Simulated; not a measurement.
# FeBiO3 (R-3m): single point with LDA

Aim: the single point of FeBiO3 with LDA.

All numbers are computed with an electronic-structure code; they aren't measurements. Logs are shortened: lines on timing, memory, paths and dates and some standing lists are left out, and cuts for length are marked.

**1. Starting point**

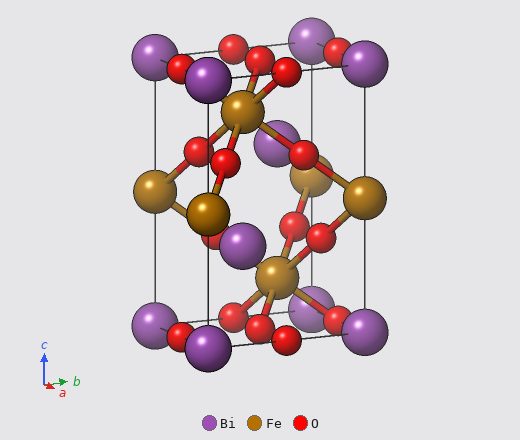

The structure, seen slightly off an axis (bismuth purple, iron orange, oxygen red).

Measurements of this composition are mostly on another form, of space group No. 161.

**2. Single point, LDA, collinear spin, ferromagnetic start**

Contents of input.yaml:

```yaml
crystal:
  lattice:
    - [2.7847143978, 1.6077556072, 2.2975621059]
    - [-2.7847143978, 1.6077556072, 2.2975621059]
    - [0.0, -3.2155112144, 2.2975621059]
  atoms:
    - { symbol: Bi, position: [0.0, 0.0, 0.0] }
    - { symbol: Fe, position: [0.5, 0.5, 0.5], spin: 3.0 }
    - { symbol: O, position: [0.5, 0.5, 0.0] }
    - { symbol: O, position: [0.5, 0.0, 0.5] }
    - { symbol: O, position: [0.0, 0.5, 0.5] }
hamiltonian:
  xc: lda
  pseudopotentials: { kind: paw }
magnetization:
  spin_polarized: true
kpoints:
  mp_grid: { grid: [7, 7, 7] }
scf:
  occupations: { method: gaussian, width: 0.02 }
output:
  forces: true
  stress: true
  eigenvalues: true
  write_density: true
  write_potential: true
  elf: true
  volumetric_format: npy
```

Potentials or basis: built-in PAW.

Launch:

```bash
> dft run input.yaml --threads 2 --pin off --max-ram 5632MiB --backend cpu --events-out ev --progress --plain --runs-dir out
```

Log:

```text
Warning: RAYON_NUM_THREADS=2 ignored (pool sized by the plan → 2); use --threads N
Engine: dft, aarch64-unknown-linux-gnu
Pseudopotentials: kind: paw
Pseudopotential: Bi, paw, valence charge 15, recommended cutoff 420 eV (normal), Bi.paw
Pseudopotential: Fe, paw, valence charge 16, recommended cutoff 420 eV (normal), Fe.paw
Pseudopotential: O, paw, valence charge 6, recommended cutoff 420 eV (normal), O.paw
Functional definition: SPW92
  exchange = slater_x
  correlation = pw_c
Crystal: 5 atoms, lattice volume = 61.719 Å³
Basis set: ecut = 420 eV, 1213 PW (Γ)
Bands: 32, of which v1, the nominal top of the filled ones, is band 25 counted from 1 (24 counted from 0)
Symmetry: 12 space group operations
Space group: R-3m (ITA 166), of the structure as read, at distance tolerance 4.0e-5 Å
Magnetic group: BNS 166.97 (UNI 1327), of the structure as read, at distance tolerance 4.0e-5 Å
k-points: 44 of 343
Non-local potential: Bi, projectors of the file, l = 0: 2, l = 1: 2, l = 2: 2, l = 3: 2
Non-local potential: Fe, projectors of the file, l = 0: 3, l = 1: 2, l = 2: 3, l = 3: 1
Non-local potential: O, projectors of the file, l = 0: 2, l = 1: 2, l = 2: 1
PAW form: soft (Blöchl's): semilocal exchange-correlation on the pseudo side does not see the compensation charge
PAW frozen core: Bi, regenerated for the run's functional, and the local potential with it (the file was generated under x = pbe(κ = 0.804, μ = 0.2195149727645171), c = pbe(β = 0.06672455060314922))
PAW frozen core: Fe, regenerated for the run's functional, and the local potential with it (the file was generated under x = pbe(κ = 0.804, μ = 0.2195149727645171), c = pbe(β = 0.06672455060314922))
PAW frozen core: O, regenerated for the run's functional, and the local potential with it (the file was generated under x = pbe(κ = 0.804, μ = 0.2195149727645171), c = pbe(β = 0.06672455060314922))
PAW one-centre angular grid: Bi, 590 points (default); XC on 64 Gauss nodes
PAW one-centre angular grid: Fe, 590 points (default); XC on 64 Gauss nodes
PAW one-centre angular grid: O, 110 points (default); XC on 64 Gauss nodes
Initial density: superposition of atomic densities (chi_scale 0.1, normalization cell, long waves kept (reshape's long-wave potential 0.01 eV rms))
Starting moments: Σ|m| = 3 μB on 1 of 5 sites
Initial wavefunctions: pseudopotential atomic-orbital guess
Functional: x = slater, c = lda
SCF iter   1: F=—  HF=-18169.018114 eV  |F-HF|=—  |Δ(HF+E_count)|=         —  Δρ=5.21e-2 (↑5.21e-2 ↓4.05e-2)  dr2=5.19e0  dr2_m=1.31e-1  M=3.134 μB ∫|m|=3.147 μB  β_m=0.30  ethr=3.10e-3  ⟨swp⟩=5.3  Hψ=10373  notcnv=0
Mixer restart at iter 1: flushing history
preconditioner: auto → Kerker (q_TF=auto, 2.625 Å⁻¹)  [metal: Δε(μ)=0.002 eV  Ē_g=14.966 eV  σ=0.020 eV  W_gap=0.06  n_scr=18 (ndim 8)  ℏωp=30.3 eV  f_vac=0.000  D(μ)=5.24/eV (n_scr^D=80)]
spin=Collinear: Kerker preconditioning applied to the charge; magnetization (m = ρ↑ − ρ↓) channel mixes plain (no charge-response kernel on spin).
SCF iter   2: F=—  HF=-18169.303028 eV  |F-HF|=—  |Δ(HF+E_count)|=   2.85e-1  Δρ=2.71e-2 (↑2.71e-2 ↓2.34e-2)  dr2=1.90e0  dr2_m=5.78e-2  M=3.134 μB ∫|m|=3.147 μB  β_m=0.43  ethr=3.10e-3  ⟨swp⟩=2.8  Hψ=5516  notcnv=0  defer=155
SCF iter   3: F=—  HF=-18169.282005 eV  |F-HF|=—  |Δ(HF+E_count)|=   2.10e-2  Δρ=1.36e-2 (↑1.21e-2 ↓1.36e-2)  dr2=6.60e-1  dr2_m=9.66e-3  M=3.134 μB ∫|m|=3.149 μB  β_m=0.59  ethr=3.10e-3  ⟨swp⟩=2.0  Hψ=3569  notcnv=0  defer=160
SCF iter   4: F=—  HF=-18169.083223 eV  |F-HF|=—  |Δ(HF+E_count)|=         —  Δρ=8.70e-3 (↑5.90e-3 ↓8.70e-3)  dr2=7.58e-2  dr2_m=3.46e-3  M=3.176 μB ∫|m|=3.210 μB  β_m=0.59  ethr=1.35e-3  ⟨swp⟩=2.2  Hψ=4420  notcnv=0  defer=161
Mixer restart at iter 4: flushing history
SCF iter   5: F=—  HF=-18169.115387 eV  |F-HF|=—  |Δ(HF+E_count)|=         —  Δρ=7.17e-3 (↑4.00e-3 ↓7.17e-3)  dr2=2.08e-2  dr2_m=1.37e-2  M=3.246 μB ∫|m|=3.274 μB  β_m=0.59  ethr=1.55e-4  ⟨swp⟩=3.1  Hψ=5741  notcnv=0  defer=161
Mixer restart at iter 5: flushing history
SCF iter   6: F=—  HF=-18169.129396 eV  |F-HF|=—  |Δ(HF+E_count)|=   1.40e-2  Δρ=4.74e-3 (↑1.98e-3 ↓4.74e-3)  dr2=7.76e-3  dr2_m=5.01e-3  M=3.257 μB ∫|m|=3.285 μB  β_m=0.79  ethr=4.24e-5  ⟨swp⟩=2.0  Hψ=3510  notcnv=0  defer=160
SCF iter   7: F=—  HF=-18169.139765 eV  |F-HF|=—  |Δ(HF+E_count)|=   1.04e-2  Δρ=1.92e-3 (↑1.92e-3 ↓1.60e-3)  dr2=3.74e-3  dr2_m=3.57e-5  M=3.257 μB ∫|m|=3.288 μB  β_m=0.69  ethr=1.58e-5  ⟨swp⟩=2.2  Hψ=5513  notcnv=0  defer=160
SCF iter   8: F=—  HF=-18169.139253 eV  |F-HF|=—  |Δ(HF+E_count)|=   5.11e-4  Δρ=3.92e-4 (↑3.92e-4 ↓2.90e-4)  dr2=4.20e-4  dr2_m=4.84e-6  M=3.257 μB ∫|m|=3.288 μB  β_m=0.65  ethr=7.63e-6  ⟨swp⟩=2.0  Hψ=5630  notcnv=0  defer=159
SCF iter   9: F=—  HF=-18169.139171 eV  |F-HF|=—  |Δ(HF+E_count)|=   8.22e-5  Δρ=1.68e-4 (↑1.68e-4 ↓1.33e-4)  dr2=4.42e-5  dr2_m=5.42e-7  M=3.257 μB ∫|m|=3.287 μB  β_m=0.80  ethr=8.57e-7  ⟨swp⟩=2.0  Hψ=3614  notcnv=0  defer=159
SCF iter  10: F=—  HF=-18169.139182 eV  |F-HF|=—  |Δ(HF+E_count)|=   1.08e-5  Δρ=6.44e-5 (↑6.44e-5 ↓3.71e-5)  dr2=4.78e-6  dr2_m=3.08e-7  M=3.257 μB ∫|m|=3.287 μB  β_m=0.90  ethr=9.02e-8  ⟨swp⟩=2.2  Hψ=3852  notcnv=0  defer=159
SCF iter  11: F=—  HF=-18169.139181 eV  |F-HF|=—  |Δ(HF+E_count)|=   7.00e-7  Δρ=2.88e-5 (↑2.46e-5 ↓2.88e-5)  dr2=1.37e-6  dr2_m=9.30e-9  M=3.257 μB ∫|m|=3.287 μB  β_m=0.95  ethr=9.75e-9  ⟨swp⟩=2.2  Hψ=4587  notcnv=0  defer=159
SCF iter  12: F=—  HF=-18169.139181 eV  |F-HF|=—  |Δ(HF+E_count)|=   1.99e-7  Δρ=6.93e-6 (↑6.39e-6 ↓6.93e-6)  dr2=8.82e-8  dr2_m=3.55e-10  M=3.257 μB ∫|m|=3.287 μB  β_m=0.97  ethr=2.79e-9  ⟨swp⟩=2.0  Hψ=3442  notcnv=0  defer=159
SCF iter  13: F=-18169.139181 eV  HF=-18169.139181 eV  |F-HF|=1.85e-8  |Δ(HF+E_count)|=   5.70e-9  Δρ=3.76e-6 (↑1.69e-6 ↓3.76e-6)  dr2=2.26e-8  dr2_m=7.80e-10  M=3.257 μB ∫|m|=3.287 μB  ethr=1.80e-10  ⟨swp⟩=12.4  Hψ=19783  notcnv=0
SCF 1 converged in 13 iterations: F = -18169.139181 eV  dr2 = 2.26e-8
SCF converged after 13 iterations
Magnetization: 3.2566 μB (26.1283 up, 22.8717 down)
Absolute magnetization: 3.2882 μB (∫|ρ↑−ρ↓|, with the PAW one-centre terms)
Spin contamination: 0.0708 ħ² per cell (⟨S²⟩ above its minimum at these occupations)
Per-site moments (μB) at R_I (Å): [(-0.0008542991486909473, 1.1486946890974812), (2.6947376170720165, 0.8151000000080928), (0.09632550698809972, 0.8151000000080928), (0.09632550698809973, 0.8151000000080928), (0.09632550698810052, 0.8151000000080928)]
Free energy (F): -18169.139181 eV
Harris-Foulkes:  -18169.139181 eV  (|F-HF|=1.85e-8)
Internal energy: -18169.138817 eV  (E = F + TS)
E sigma→0 (E₀):  -18169.138999 eV
Entropy (-TS):   -0.000365 eV (-0.073 meV/atom)
Fermi energy:    12.153318 eV
--- Per-component energies (eV) ---
  E_band       = -365.293790
  E_kinetic    = 1155.628267
  E_local      = -4882.865874  (includes V_loc(G=0)·N_el)
  E_nonlocal   = 941.806492
  E_hartree    = 1841.351103
  E_xc         = -481.216381
  E_vxc        = -570.611573  (∫ρ·V_xc dr)
  E_paw        = -12095.635251  (= ΣΔE_a)
  E_vpaw       = -691.951206  (= ΣTr[D̂ρ^β])
  E_aug_tail   = 0.007474  (compensation charges beyond the density's cutoff)
  E_ewald      = -4648.902063
  E_core_change = 0.687415  (= ΣΔE_core)
  E_smearing   = -0.000365  (= −TS)
  E_closure    = 0.000000  (closes the sum)
  Σ components = -18169.139181   (vs F -18169.139181, Δ=0.00e0)
--- Forces (eV/Å), atoms counted from 1 ---
  atom   1  Bi     0.00000000    -0.00000000     0.00000000
  atom   2  Fe    -0.00000000     0.00000000    -0.00000000
  atom   3  O      0.00000000    -0.00000000     0.00000000
  atom   4  O     -0.00000000     0.00000000     0.00000000
  atom   5  O     -0.00000000    -0.00000000     0.00000000
  max |Σ_I F_I| component: 2.89e-29 eV/Å
--- Stress (GPa, compression-positive) ---
      -21.274460      -0.000000      -0.000000
       -0.000000     -21.274460      -0.000000
       -0.000000      -0.000000     -22.343226
  P = ⅓ Tr σ = -21.6307 GPa (-216.307 kbar)
--- Band table (eV; the first three rows and the last of 88) ---
  k-point 0 ↑: bands = ["-76.9030", "-43.3006", "-43.2991", "-43.2991", "-12.0182", "-12.0182", "-11.9590", "-11.9580", "-11.9580", "-7.5031", "-5.6002", "-5.6002", "1.4736", "5.8779", "5.8779", "5.9011", "8.7861", "8.7861", "8.7916", "9.0442", "9.0442", "9.0861", "9.2727", "9.3291", "9.3291", "9.8224", "9.8224", "15.7136", "15.8219", "15.8219", "19.3134", "19.3321"]
  k-point 1 ↑: bands = ["-76.9030", "-43.3007", "-43.2993", "-43.2991", "-12.0160", "-12.0103", "-11.9616", "-11.9608", "-11.9581", "-7.4028", "-5.6460", "-5.6018", "1.2837", "5.9627", "5.9731", "5.9905", "8.2854", "8.2933", "8.6173", "8.7892", "8.9906", "9.2162", "9.2952", "9.6058", "9.6244", "9.8225", "10.7049", "14.8197", "15.5135", "15.5875", "19.6428", "19.6565"]
  k-point 2 ↑: bands = ["-76.9030", "-43.3010", "-43.2995", "-43.2991", "-12.0112", "-11.9926", "-11.9678", "-11.9671", "-11.9577", "-7.1312", "-5.7996", "-5.6053", "0.9316", "5.7466", "6.2383", "6.2564", "7.6884", "7.6968", "8.6575", "8.7922", "8.8398", "9.3304", "9.4062", "9.8226", "10.0484", "10.0681", "11.5244", "13.2036", "15.0089", "15.0956", "20.4176", "20.5809"]
  k-point 43 ↓: bands = ["-73.6304", "-40.1348", "-40.1328", "-40.1328", "-12.0043", "-12.0031", "-12.0026", "-11.9481", "-11.9480", "-5.6422", "-5.5690", "-5.5413", "1.1164", "4.9242", "5.1735", "5.1742", "5.5478", "6.7828", "6.7831", "10.2544", "10.2712", "10.3151", "12.4374", "12.5061", "12.5172", "15.2821", "15.5325", "15.5884", "15.6299", "15.6347", "21.0375", "21.0602"]
```

It took 10 s on 2 threads of Arm Neoverse V1, shared host; peak memory 0.44 GiB.

What came out:

- Free energy: -18169.1392 eV
- Pressure: -21.6 GPa
- Band gap on the k mesh: none (metal or under the smearing width)
- Net moment: 3.26 μB per cell
- Absolute moment: 3.29 μB per cell
- Site moments: Bi -0.00; Fe +2.69; O +0.10 μB

Stress tensor (GPa, compression positive):
```
-21.27   0.00   0.00
  0.00 -21.27   0.00
  0.00   0.00 -22.34
```

The maps below are laid out on the conventional cell.

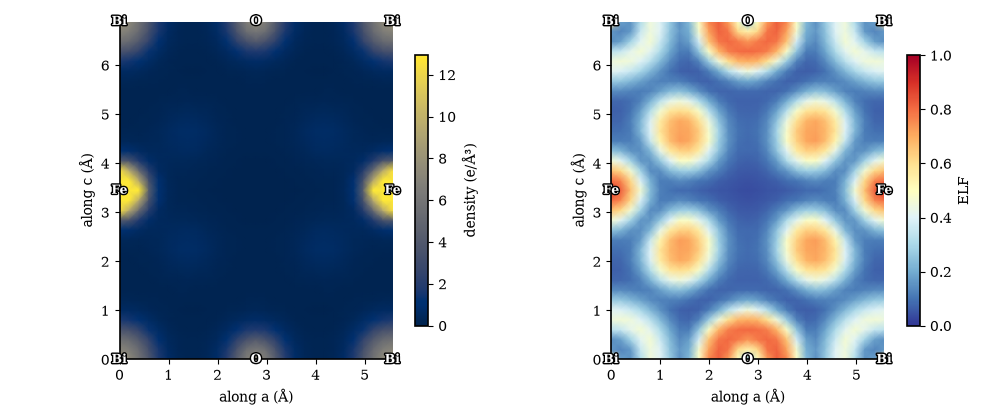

Density (left) and ELF (right) in the ac plane at y = 0.000 (fractional), which holds Bi and Fe and O. Only atoms in the plane are labelled; the density scale stops at 12.93 e/Å³. Both are smooth PAW fields of the valence electrons: close to the nuclei they are not physical.

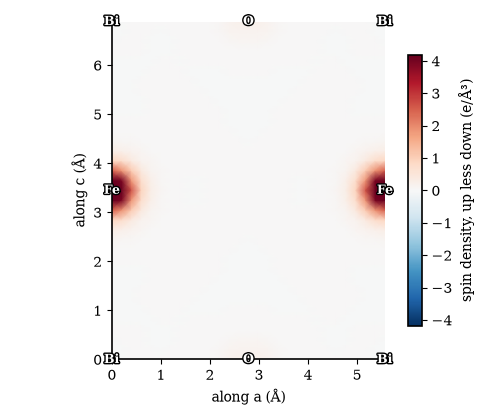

Spin density in the ac plane at y = 0.000 (fractional), which holds Bi and Fe and O.

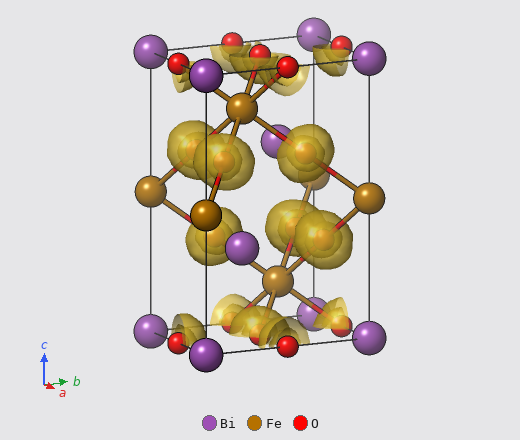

Surface of ELF = 0.77, just under the lower of the main maxima, in one cell; it is cut at the cell's faces.

Maxima of ELF: 0.83 in the shell around O, 0.6 Å from O.

Caveat: so large a pressure means that the cell lies far from this level's equilibrium, or that cutoff or potentials fall short; the pressure holds a Pulay correction of +0.8 GPa for the finite cutoff; spin-orbit coupling is left out, which moves the levels of the heavy elements; a cell with one magnetic atom can't hold antiferromagnetic order, which such compounds often take; semilocal functionals often make such compounds metallic where correlation or magnetic order opens a gap, which also shifts bond lengths. With open d or f shells a metallic result of LDA can be an artefact of self-interaction; +U or a hybrid may open a gap.
